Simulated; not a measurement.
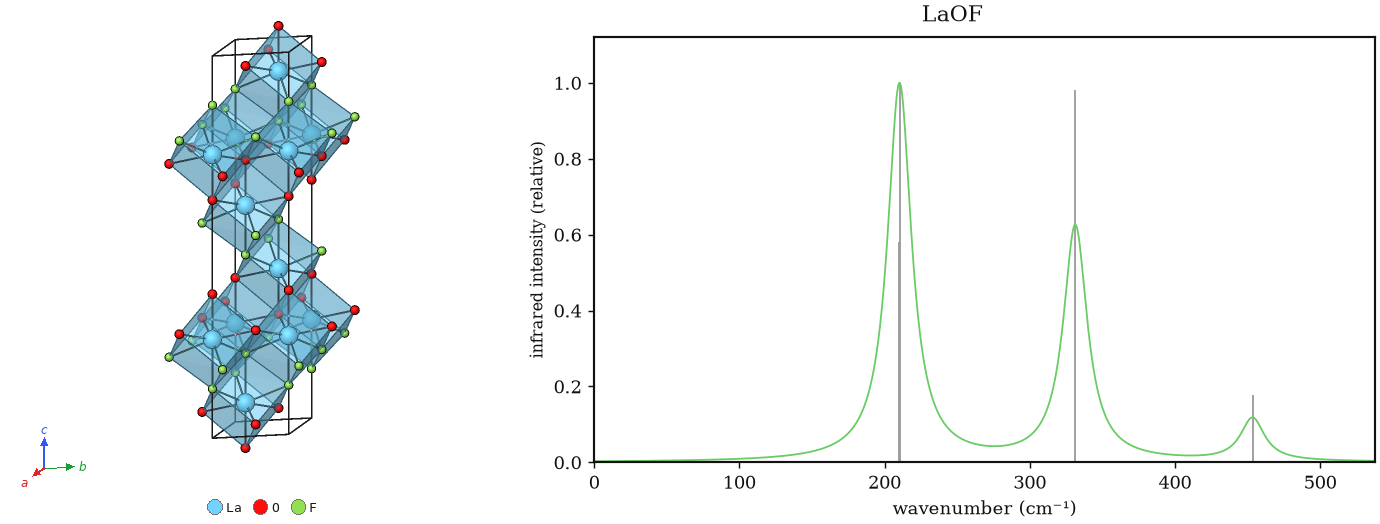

Plotted: infrared spectrum of the zone-centre phonons for LaOF, space group R-3m (No. 166). Lines are broadened by Lorentzians of 20 cm⁻¹ full width; the spectrum is scaled to its strongest line. These are zero-field (TO) frequencies; inactive modes don't show. The conventional cell is drawn beside the plot.

The given structure:
```yaml
crystal:
  lattice:
    - [2.00663, 1.15853, 6.69002]
    - [-2.00663, 1.15853, 6.69002]
    - [0.00000, -2.31706, 6.69002]
  atoms:
    - { symbol: La, position: [0.25824, 0.25824, 0.25824] }
    - { symbol: La, position: [0.74176, 0.74176, 0.74176] }
    - { symbol: O, position: [0.37689, 0.37689, 0.37689] }
    - { symbol: O, position: [0.62311, 0.62311, 0.62311] }
    - { symbol: F, position: [0.12897, 0.12897, 0.12897] }
    - { symbol: F, position: [0.87103, 0.87103, 0.87103] }
```

Computed with an electronic-structure code: perturbation theory at the zone centre of a relaxed insulator, optical modes (intensities summed over a level), dielectric tensors and Born charges, a negative frequency is imaginary, spin-unpolarised plane waves. Level: PBEsol.

- periodic directions: 3
- potentials: PAW
- wave cutoff: 420 eV
- k mesh: 6×6×6

Q: Which are the strongest infrared lines?

A: The strongest infrared line is at 210.4 cm⁻¹, followed by 331.3 (98 % of it), 210.0 (58 % of it) and 453.4 (18 % of it).

Caveats: empty bands loosely converged; reference bands not vouched for.

Run time: the PBEsol phonon run behind this took 28 s (wall time) on one NVIDIA H100 GPU, with 2 threads of AMD EPYC 7R13 (Zen 3). The host was shared, so the time is rough. The program was a development build.
